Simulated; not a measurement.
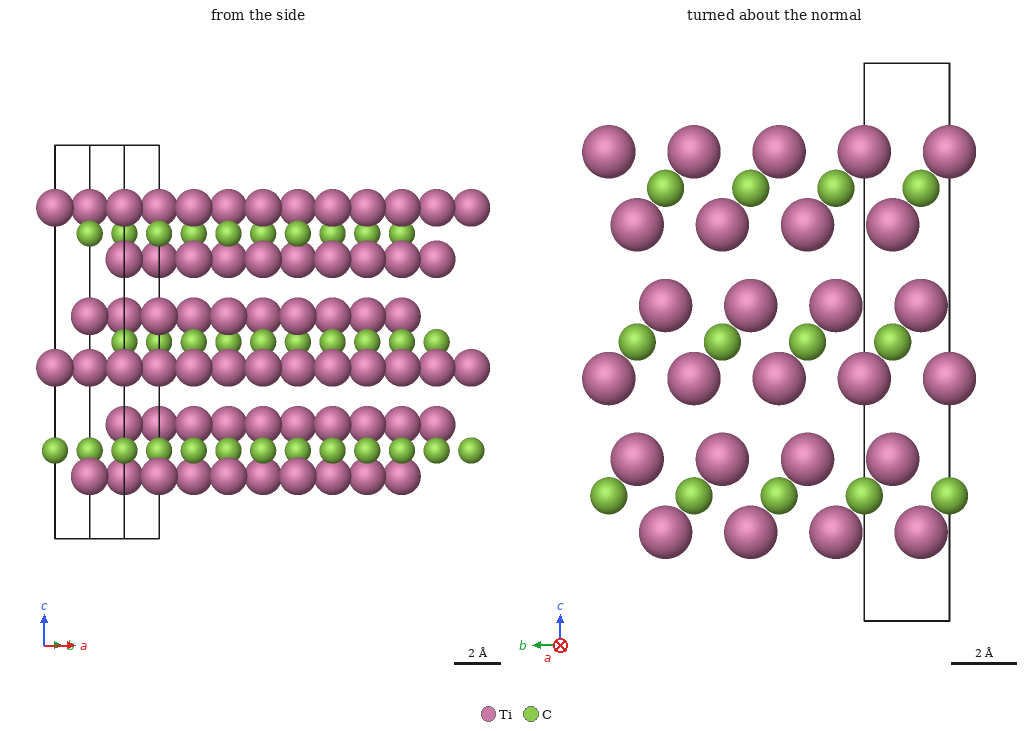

A spheres-only picture of a periodic slab, seen from the side and turned about the normal. The surface normal points up in side views; the box is the simulation cell. 4×4 cells are drawn in the plane, with atoms at the edges repeated.

The cell holds 6 Ti, 3 C.

Name the terminations.

Answer. The top face ends in Ti, the bottom face in Ti. The two faces are alike.

How far apart are the outermost atoms along the normal?

Answer. About 12 Å from the lowest to the highest atom, with about 6 Å of vacuum to the next image.

Count the planes and say what each contains, starting at the top.

Answer. Nine planes: Ti / C / Ti / Ti / C / Ti / Ti / C / Ti.

The model was built from a structure listed in the Materials Project. The crystal was then opened or pressed together across a cut. An electronic-structure calculation with the program was run on it.

Run time: the PBEsol single point behind this (9 atoms in its input) needed 20 s of wall time on 2 threads of Arm Neoverse V2, with a peak memory of 0.85 GiB. The host was shared with other jobs. The program was a development build.
